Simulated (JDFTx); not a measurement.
# W: converge calculation

- system: W (Im-3m, 1 atom in the cell)
- method: Kohn-Sham DFT of a periodic cell, PBE, PseudoDojo-SR-PBE-0.5-stringent, no spin polarisation (JDFTx 1.7.0 (patched build))

The structure derives from an entry of the Crystallography Open Database.

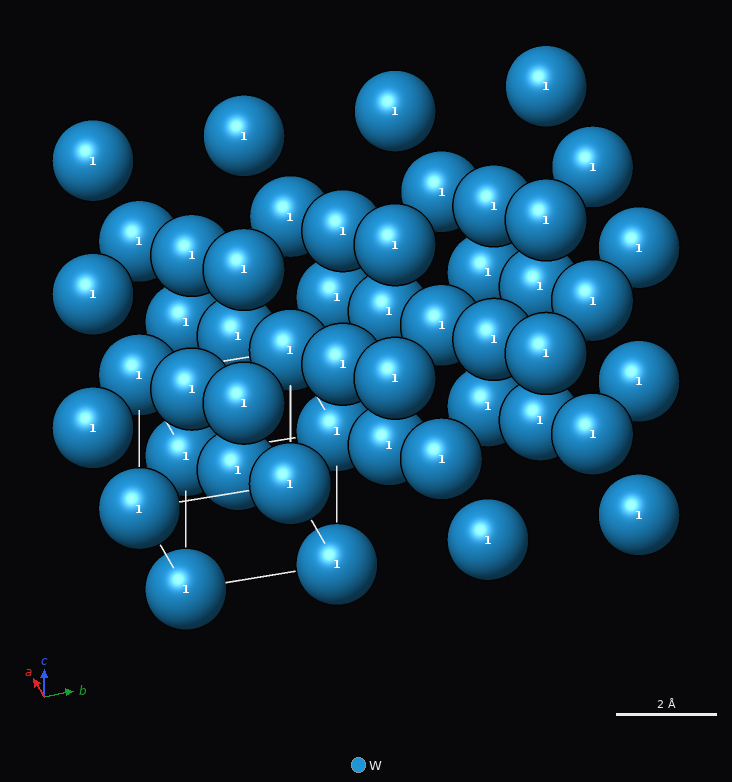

The structure (spheres-only view of the cell 2 times as large as that of the calculation, set on its symmetry axes, repeated 2 × 3 × 2, seen at an oblique angle; atoms are numbered from 1 in the order of the input).

### Key numbers

- outcome: converged
- space group (tolerance 0.01 Å): Im-3m (229)
- electrons treated: 14
- free energy: −1877.5569 eV
- Fermi energy: 23.798 eV
- gap on the k-point mesh: none (metallic)
- pressure: 18.53 GPa
- largest force (length of the vector): under 0.001 eV/Å
- hardware: 1 thread of AMD EPYC (Zen 5), 16 GiB of memory available, shared host
- wall time: 1.3 s
- peak memory: 0.04 GiB

### Notes

Settings noted for this run: k_mesh set to [2, 2, 2]. The settings depart from the standard set-up of this series, which can bear on the numbers. Spin–orbit coupling is left out, which matters for W.

### Input file
```
lattice \
   -2.9901986847     2.9901986847     2.9901986847 \
    2.9901986847    -2.9901986847     2.9901986847 \
    2.9901986847     2.9901986847    -2.9901986847
coords-type Lattice
ion W      0.0000000000     0.0000000000     0.0000000000 1

ion-species pseudo/W.upf
elec-cutoff 37
elec-ex-corr gga-PBE
kpoint-folding 2 2 2
elec-smearing MP1 0.0018374661
elec-n-bands 13
electronic-SCF nIterations 100 energyDiffThreshold 1e-09
electronic-minimize nIterations 30 energyDiffThreshold 1e-7
converge-empty-states yes
forces-output-coords Cartesian

dump-name run.$VAR
dump End Ecomponents EigStats BandEigs Kpoints Forces Stress
```

Command:
```bash
jdftx -c 1 -i W.in -o W.out
```

### Output
```
*************** JDFTx 1.7.0 (patched build) ***************

Input parsed successfully to the following command list (including defaults):
[... the input with its defaults ...]

---------- Setting up symmetries ----------

Found 48 point-group symmetries of the bravais lattice
Found 48 space-group symmetries with basis
Applied RMS atom displacement 0 bohrs to make symmetries exact.

---------- Initializing the Grid ----------
R =
[      -2.9902       2.9902       2.9902  ]
[       2.9902      -2.9902       2.9902  ]
[       2.9902       2.9902      -2.9902  ]
unit cell volume = 106.945
G =
[ -2.73906e-17    1.05063    1.05063  ]
[    1.05063 -2.73906e-17    1.05063  ]
[    1.05063    1.05063 -2.73906e-17  ]
Minimum fftbox size, Smin = [  32  32  32  ]
Chosen fftbox size, S = [  32  32  32  ]

---------- Exchange Correlation functional ----------
Initalized PBE GGA exchange.
Initalized PBE GGA correlation.

---------- Setting up pseudopotentials ----------
Width of ionic core gaussian charges (only for fluid interactions / plotting) set to 0

Reading pseudopotential file 'pseudo/W.upf':
  'W' pseudopotential, 'PBE' functional
  Generated using ONCVPSP code by D. R. Hamann
  14 valence electrons, 4 orbitals, 8 projectors, 1001 radial grid points, with lMax = 3
    5S    l: 0   occupation:  2.0   eigenvalue: -2.905892
    5P    l: 1   occupation:  6.0   eigenvalue: -1.587650
    5D    l: 2   occupation:  4.0   eigenvalue: -0.164649
    6S    l: 0   occupation:  2.0   eigenvalue: -0.209951
  Core radius for overlap checks: 2.00 bohrs.

Initialized 1 species with 1 total atoms.

Folded 1 k-points by 2x2x2 to 8 k-points.

---------- Setting up k-points, bands, fillings ----------
Reduced to 3 k-points under symmetry.
Computing the number of bands and number of electrons
Calculating initial fillings.
nElectrons:  14.000000   nBands: 13   nStates: 3

----- Setting up reduced wavefunction bases (one per k-point) -----
average nbasis = 1151.625 , ideal nbasis = 1149.626

---------- Setting up ewald sum ----------
Optimum gaussian width for ewald sums = 1.867016 bohr.
Real space sum over 2197 unit cells with max indices [  6  6  6  ]
Reciprocal space sum over 2197 terms with max indices [  6  6  6  ]

---------- Allocating electronic variables ----------
Initializing wave functions:  linear combination of atomic orbitals
Note: number of bands (13) exceeds available atomic orbitals (10)
W pseudo-atom occupations:   s ( 2 2 )  p ( 6 )  d ( 4 )
	FillingsUpdate:  mu: +0.941589287  nElectrons: 14.000000
LCAOMinimize: Iter:   0  F: -68.8994805050852221  |grad|_K:  2.553e-03  alpha:  1.000e+00
	FillingsUpdate:  mu: +0.937669610  nElectrons: 14.000000
LCAOMinimize: Iter:   1  F: -68.9002395016981950  |grad|_K:  8.673e-04  alpha:  3.116e-01  linmin: -1.203e-01  cgtest:  8.444e-01
LCAOMinimize: Encountered beta<0, resetting CG.
[... 8 lines of inner loops ...]
	FillingsUpdate:  mu: +0.935788770  nElectrons: 14.000000
LCAOMinimize: Iter:   6  F: -68.9003259964176635  |grad|_K:  3.568e-08  alpha:  3.678e-01  linmin: -6.367e-02  cgtest:  3.280e-01
LCAOMinimize: Encountered beta<0, resetting CG.
LCAOMinimize: Converged (|Delta F|<1.000000e-06 for 2 iters).

-------- Electronic minimization -----------
Will mix electronic density at each iteration.
	FillingsUpdate:  mu: +0.935788770  nElectrons: 14.000000
	FillingsUpdate:  mu: +0.912143964  nElectrons: 14.000000
SCF: Cycle:  0   F: -68.988545880487720   dF: -8.822e-02   |Residual|: 1.636e-01   |deigs|: 1.225e-01
	FillingsUpdate:  mu: +0.891011408  nElectrons: 14.000000
SCF: Cycle:  1   F: -68.996968662488271   dF: -8.423e-03   |Residual|: 8.446e-02   |deigs|: 2.736e-02
	FillingsUpdate:  mu: +0.873001987  nElectrons: 14.000000
SCF: Cycle:  2   F: -68.998905678777859   dF: -1.937e-03   |Residual|: 1.505e-02   |deigs|: 2.269e-02
	FillingsUpdate:  mu: +0.874953441  nElectrons: 14.000000
SCF: Cycle:  3   F: -68.998942664822565   dF: -3.699e-05   |Residual|: 1.719e-03   |deigs|: 2.945e-03
	FillingsUpdate:  mu: +0.874449381  nElectrons: 14.000000
SCF: Cycle:  4   F: -68.998944606928760   dF: -1.942e-06   |Residual|: 6.431e-04   |deigs|: 7.079e-04
	FillingsUpdate:  mu: +0.874554970  nElectrons: 14.000000
SCF: Cycle:  5   F: -68.998944808066483   dF: -2.011e-07   |Residual|: 9.239e-05   |deigs|: 1.092e-04
	FillingsUpdate:  mu: +0.874568254  nElectrons: 14.000000
SCF: Cycle:  6   F: -68.998944848093515   dF: -4.003e-08   |Residual|: 3.554e-05   |deigs|: 2.154e-05
	FillingsUpdate:  mu: +0.874576607  nElectrons: 14.000000
SCF: Cycle:  7   F: -68.998944862259719   dF: -1.417e-08   |Residual|: 4.687e-05   |deigs|: 1.157e-05
	FillingsUpdate:  mu: +0.874563291  nElectrons: 14.000000
SCF: Cycle:  8   F: -68.998944865071394   dF: -2.812e-09   |Residual|: 1.033e-05   |deigs|: 1.874e-05
	FillingsUpdate:  mu: +0.874563150  nElectrons: 14.000000
SCF: Cycle:  9   F: -68.998944865601288   dF: -5.299e-10   |Residual|: 1.143e-05   |deigs|: 2.633e-07
	FillingsUpdate:  mu: +0.874563013  nElectrons: 14.000000
SCF: Cycle: 10   F: -68.998944865777801   dF: -1.765e-10   |Residual|: 1.407e-05   |deigs|: 2.546e-07
SCF: Converged (|Delta E|<1.000000e-09 for 2 iters).

Setting wave functions to eigenvectors of Hamiltonian
Converging empty states (this may take a while): |deigs|: 5.437e-06

# Stress tensor in Cartesian coordinates [Eh/a0^3]:
[ -0.000629929            0            0  ]
[            0 -0.000629929            0  ]
[            0            0 -0.000629929  ]

# Ionic positions in lattice coordinates:
ion W   0.000000000000000   0.000000000000000   0.000000000000000 1

# Forces in Cartesian coordinates:
force W  -0.000000000000000  -0.000000000000000   0.000000000000000 1

# Energy components:
   Eewald =      -59.6356489414396407
       EH =        7.7721346047988540
     Eloc =      -40.1946140986460208
      Enl =       12.6765154634119259
      Exc =      -16.5508695859224524
 Exc_core =        6.8282708262199643
       KE =       20.1052668657995781
-------------------------------------
     Etot =      -68.9989448657778013
       TS =       -0.0000000000000006
-------------------------------------
        F =      -68.9989448657778013

IonicMinimize: Iter:   0  F: -68.998944865777801  |grad|_K:  0.000e+00
IonicMinimize: Converged (|grad|_K<1.000000e-04).

#--- Lowdin population analysis ---
# oxidation-state W +1.502

Dumping 'run.eigStats' ...
	eMin: -1.923908 at state 0 ( [ +0.000000 +0.000000 +0.000000 ] spin 0 )
	HOMO: +0.852427 at state 1 ( [ +0.000000 +0.000000 +0.500000 ] spin 0 )
	mu  : +0.874567
	LUMO: +0.895371 at state 1 ( [ +0.000000 +0.000000 +0.500000 ] spin 0 )
	eMax: +1.439382 at state 1 ( [ +0.000000 +0.000000 +0.500000 ] spin 0 )
	HOMO-LUMO gap: +0.042944
	Optical gap  : +0.042944 at state 1 ( [ +0.000000 +0.000000 +0.500000 ] spin 0 )
Done!
```
